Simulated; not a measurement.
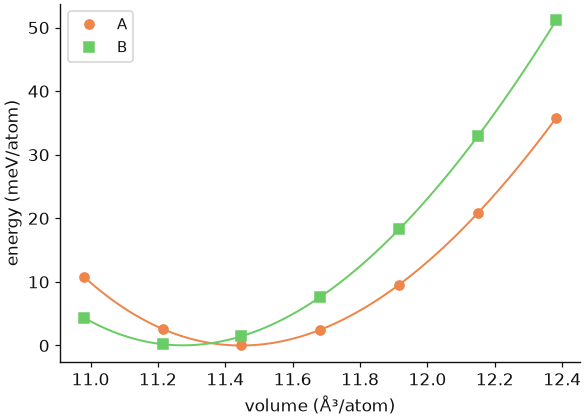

The figure compares two calculations of the energy against volume, each curve from its own zero. The first is for BP, space group F-43m (No. 216).

The cell holds 2 atoms.

Computed with an electronic-structure code: plane-wave DFT, no spin polarisation; energies at scaled volumes of the given cell, shape and fractions fixed, counted from the fit's minimum, third-order Birch-Murnaghan fit. Level: PBE with D3(BJ).

- k mesh: 10×10×10
- occupations: Fermi–Dirac
- smearing width: 0.05 eV
- potentials: built-in PAW
- wave cutoff: 420 eV
- density cutoff: 1680 eV

In the second, the level changes from PBE with D3(BJ) to revPBE with D3(BJ).

**Which of A and B is the second calculation, and what did the change do?**

B. The equilibrium volume falls from 11.45 to 11.27 Å³/atom (−1.6 %) and the bulk modulus rises from 170 to 175 GPa (+2.9 %).

For revPBE with D3(BJ), limits of the calculation: the functional was run on potentials made for another functional.

V0 and the bulk modulus come from third-order Birch–Murnaghan fits.

Cost: 16 timed runs behind this (inputs of 2 atoms) needed 0.87 to 7.4 s of wall time each (median 1 s), on 2 threads of Intel Xeon Platinum 8259CL (Skylake/Cascade Lake). The hosts were shared with other jobs. The program was a development build.
